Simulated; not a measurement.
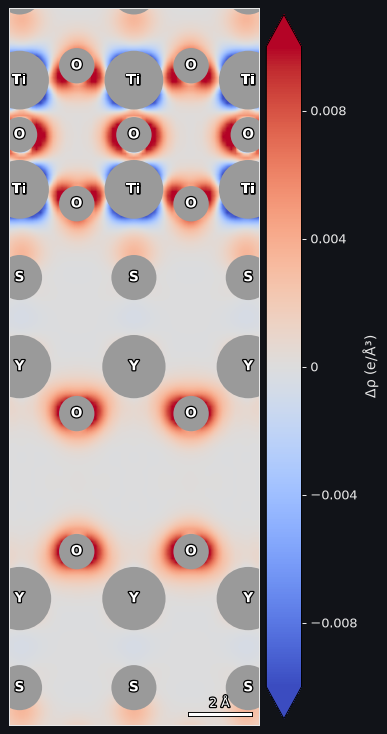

Y₂Ti₂S₂O₅: difference of two self-consistent densities at the same geometry, ρ(PBE+U) − ρ(PBE), on the (100) plane of the conventional cell. Grey discs cover the cores, where the PAW densities can't be compared. Cores are masked to 1.0 Å (Y), 1.0 Å (Ti), 0.7 Å (S) and 0.6 Å (O).

Space group I4/mmm. Effective Hubbard U: 4.0 eV on Ti d. The cell comes from a database of computed structures, not from a measurement.

Both runs: unnamed code, scalar-relativistic, plane waves and PAW, same cutoff, k-points and PAW files (made with PBE).

> What differs between the two levels of theory?

Against PBE, and outside the masked cores, the largest gain lies at the edge of the masked core of O, and the largest loss lies at the edge of the masked core of Ti.
- Bader charges are Y +2.05, Ti +2.23, S −1.27 and O −1.24 to −1.05 e with PBE and Y +2.05, Ti +2.36, S −1.28 and O −1.29 to −1.11 e with PBE+U.
- At this volume the pressure is −1 GPa with PBE and 0 GPa with PBE+U.
- The gap on the mesh is 0.85 eV with PBE and 1.48 eV with PBE+U.

Of two timed runs behind this (inputs of 11 atoms), the shorter needed 54 s of wall time and the longer 63 s, on 4 threads of Arm Neoverse N1. Launch command: `dft run input.yaml --threads 4 --pin off --max-ram 8192MiB --backend cpu --events-out ev --progress --plain --runs-dir out`. The hosts were shared, so the times are rough. The program was a development build.
